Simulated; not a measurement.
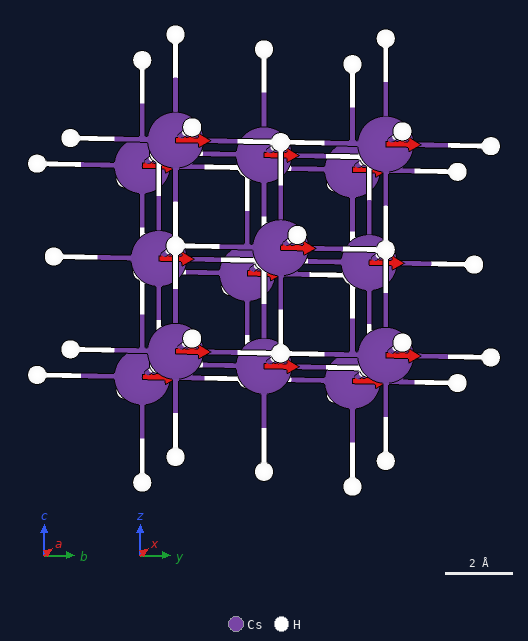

A scan of a crystal of CsH (Fm-3m): the whole Cs sublattice is shifted rigidly, along Cartesian [0 1 0], all else fixed. The picture shows the reference cell. The red arrows give the direction of positive displacement. A ball-and-stick model of the conventional cell (4 times the calculation's cell), seen along the a axis, with a slight tilt. Lengths and directions refer to the drawn axes.

Method: DFT PBEsol, scalar-relativistic, plane waves, PAW. (plane-wave cutoff 420 eV; k-point mesh 8 × 8 × 8; occupations gaussian; smearing width 0.05 eV; no spin polarisation). Energies (free energies at the smearing named) are counted from the cell as listed in its source, which wasn't relaxed.

Input
```yaml
crystal:
  lattice:
    - [0.0, 3.188, 3.188]
    - [3.188, 0.0, 3.188]
    - [3.188, 3.188, 0.0]
  atoms:
    - { symbol: Cs, position: [0.0, 0.0, 0.0] }
    - { symbol: H, position: [0.5, 0.5, 0.5] }
basis:
  ecutwfc: 420
kpoints:
  mp_grid: { grid: [8, 8, 8] }
hamiltonian:
  xc: pbesol
scf:
  occupations: { method: gaussian, width: 0.05 }
output:
  forces: true
  stress: true
  eigenvalues: true
```

Question: Give the energy at each point (the displacement: −0.200, −0.150, −0.100, −0.050, 0.000, 0.025, 0.050, 0.075, 0.100, 0.125, 0.150, 0.175, 0.200 Å).

Answer:
| displacement (Å) | energy change (meV/cell) |
| --- | --- |
| −0.200 | 9.9 |
| −0.150 | 5.5 |
| −0.100 | 2.4 |
| −0.050 | 0.6 |
| 0.000 | 0.0 |
| 0.025 | 0.1 |
| 0.050 | 0.6 |
| 0.075 | 1.3 |
| 0.100 | 2.4 |
| 0.125 | 3.8 |
| 0.150 | 5.5 |
| 0.175 | 7.5 |
| 0.200 | 9.9 |

Points that are alike by symmetry were computed once.

The lowest computed point lies at the displacement 0.00 Å (0.0 meV/cell). The end points stand at 9.9 meV/cell (−0.20 Å) and 9.9 meV/cell (0.20 Å). The curvature at zero is about 0.47 eV/Å² per cell. The well is symmetric. At the highest point the shortest interatomic distance is 2.99 Å, against 3.19 Å in the reference. The distortion takes the space group from Fm-3m to I4mm.

Time and hardware: 9 of the runs behind this (PBEsol single point; inputs of 2 atoms) took 1.3 to 4.9 s of wall time each (median 3.5 s), on one thread (processor not recorded). The program was a development build.
